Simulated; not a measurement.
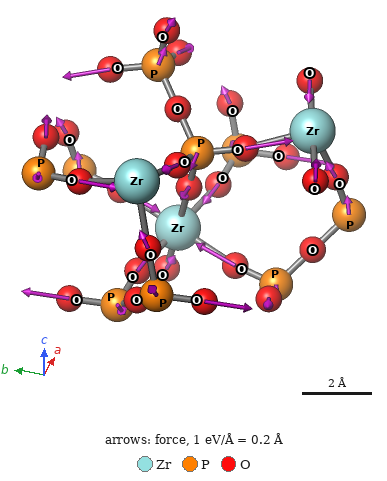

Starting geometry of a crystal of ZrP$_{2}$O$_{7}$ (set up in Pbca) with the computed forces as purple arrows. The picture is a ball-and-stick view of the atoms within 5.0 Å of the atom that moves most (axes of the cell of the calculation), seen from a free direction.

Method: DFT, PBE, plane-wave PAW, default files, scalar-relativistic.

The input:
```yaml
crystal:
  lattice:
    - [8.245, 0.0, 0.0]
    - [0.0, 8.245, 0.0]
    - [0.0, 0.0, 8.245]
  atoms:
    - { symbol: Zr, position: [0.0, 0.0, 0.0] }
    - { symbol: Zr, position: [0.5, 0.0, 0.5] }
    - { symbol: Zr, position: [0.5, 0.5, 0.0] }
    - { symbol: Zr, position: [0.0, 0.5, 0.5] }
    - { symbol: P, position: [0.397, 0.396, 0.397] }
    - { symbol: P, position: [0.103, 0.604, 0.897] }
    - { symbol: P, position: [0.897, 0.104, 0.603] }
    - { symbol: P, position: [0.603, 0.896, 0.103] }
    - { symbol: P, position: [0.603, 0.604, 0.603] }
    - { symbol: P, position: [0.897, 0.396, 0.103] }
    - { symbol: P, position: [0.103, 0.896, 0.397] }
    - { symbol: P, position: [0.397, 0.104, 0.897] }
    - { symbol: O, position: [0.229, 0.42, 0.443] }
    - { symbol: O, position: [0.271, 0.58, 0.943] }
    - { symbol: O, position: [0.729, 0.08, 0.557] }
    - { symbol: O, position: [0.771, 0.92, 0.057] }
    - { symbol: O, position: [0.771, 0.58, 0.557] }
    - { symbol: O, position: [0.729, 0.42, 0.057] }
    - { symbol: O, position: [0.271, 0.92, 0.443] }
    - { symbol: O, position: [0.229, 0.08, 0.943] }
    - { symbol: O, position: [0.44, 0.231, 0.42] }
    - { symbol: O, position: [0.06, 0.769, 0.92] }
    - { symbol: O, position: [0.94, 0.269, 0.58] }
    - { symbol: O, position: [0.56, 0.731, 0.08] }
    - { symbol: O, position: [0.56, 0.769, 0.58] }
    - { symbol: O, position: [0.94, 0.231, 0.08] }
    - { symbol: O, position: [0.06, 0.731, 0.42] }
    - { symbol: O, position: [0.44, 0.269, 0.92] }
    - { symbol: O, position: [0.428, 0.437, 0.226] }
    - { symbol: O, position: [0.072, 0.563, 0.726] }
    - { symbol: O, position: [0.928, 0.063, 0.774] }
    - { symbol: O, position: [0.572, 0.937, 0.274] }
    - { symbol: O, position: [0.572, 0.563, 0.774] }
    - { symbol: O, position: [0.928, 0.437, 0.274] }
    - { symbol: O, position: [0.072, 0.937, 0.226] }
    - { symbol: O, position: [0.428, 0.063, 0.726] }
    - { symbol: O, position: [0.5, 0.5, 0.5] }
    - { symbol: O, position: [0.0, 0.5, 0.0] }
    - { symbol: O, position: [0.0, 0.0, 0.5] }
    - { symbol: O, position: [0.5, 0.0, 0.0] }
kpoints:
  mp_grid: { grid: [3, 3, 3] }
scf:
  occupations: { method: fermi_dirac, width: 0.02 }
hamiltonian:
  xc: pbe
  pseudopotentials: { kind: paw }
output:
  forces: true
  stress: true
  populations: true
  efg:
    quadrupole_moments_barn: { Zr: -0.176, O: -0.02558 }
    contact_densities: true
relax:
  f_tol: 0.02
  max_steps: 60
```

Run as
```bash
dft run input.yaml --threads 1 --pin off --max-ram 3072MiB --backend cpu --events-out ev --progress --plain --runs-dir out
```

### Is this structure relaxed? If not, where do the atoms go?

It isn't relaxed: the largest force vector, on O atoms, is 7.23 eV/Å. The final displacements follow the starting forces only in part (cosine between the two patterns 0.37). The largest moves, 0.26 Å, are those of 8 atoms (O29, O30, O31, O32 and others). O29 goes roughly along [−3 2 −1]. By element the largest moves are O 0.26 Å, P 0.10 Å. Zr stays in place. The lattice vectors keep their values. Some distances before and after: P10–O38 1.476 → 1.578 Å, P10–O26 1.419 → 1.501 Å, Zr2–O21 2.075 → 2.019 Å, P10–O18 1.450 → 1.501 Å. Among the angles between lasting bonds that change: Zr2–O32–P8 172.7° → 158.6°, Zr4–O27–P11 169.2° → 158.6°, O14–Zr3–O29 91.3° → 84.3°. The space group (tolerance 0.01 Å) goes from Pbca (No. 61) to Pa-3 (No. 205). The energy falls by 141 meV per atom in 4 accepted moves (5 points after the start). The largest force component goes from 6.8 to 0.02 eV/Å. 1 step only repeated the SCF at the same geometry. Cost: 6 min on 1 thread of Arm Neoverse V1, with other jobs on the host, peak memory 1.3 GiB.
